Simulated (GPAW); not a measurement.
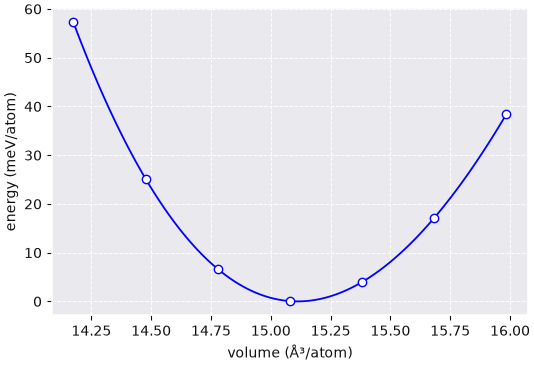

The plot gives the computed energy against volume.

Computed with GPAW 26.7.0: PAW DFT in plane waves, on a grid or in atomic orbitals, no spin polarisation; energies at scaled volumes of the given cell, shape and fractions fixed, counted from the fit's minimum, third-order Birch-Murnaghan fit. Level: PBE with D3(BJ).

For which of these solids was it computed?
A. Pt, Fm-3m (No. 225)
B. SiRh, P2_13 (No. 198)
C. NaCl, Fm-3m (No. 225)

Answer. A, Pt: energy from 0.06 meV/atom to 57.25 meV/atom, V0 15.11 Å³/atom, B0 275 GPa. The others give: SiRh, energy from 0.00 meV/atom to 38.97 meV/atom, V0 12.86 Å³/atom, B0 242 GPa; NaCl, energy from 0.06 meV/atom to 7.21 meV/atom, V0 21.69 Å³/atom, B0 27.7 GPa.

For Pt, limits of the calculation: spin-orbit coupling left out, heavy elements.

For SiRh, limits of the calculation: the atomic fractions, and in a volume scan the shape, are frozen while scaling, which makes layered, chain and framework solids too stiff.

Cost: 3 timed runs behind this (PBE+D3(BJ) equation of state) took 38 s to 17 min of wall time each, on one thread of various Arm Neoverse processors. The hosts were shared with other jobs, which can slow a run.
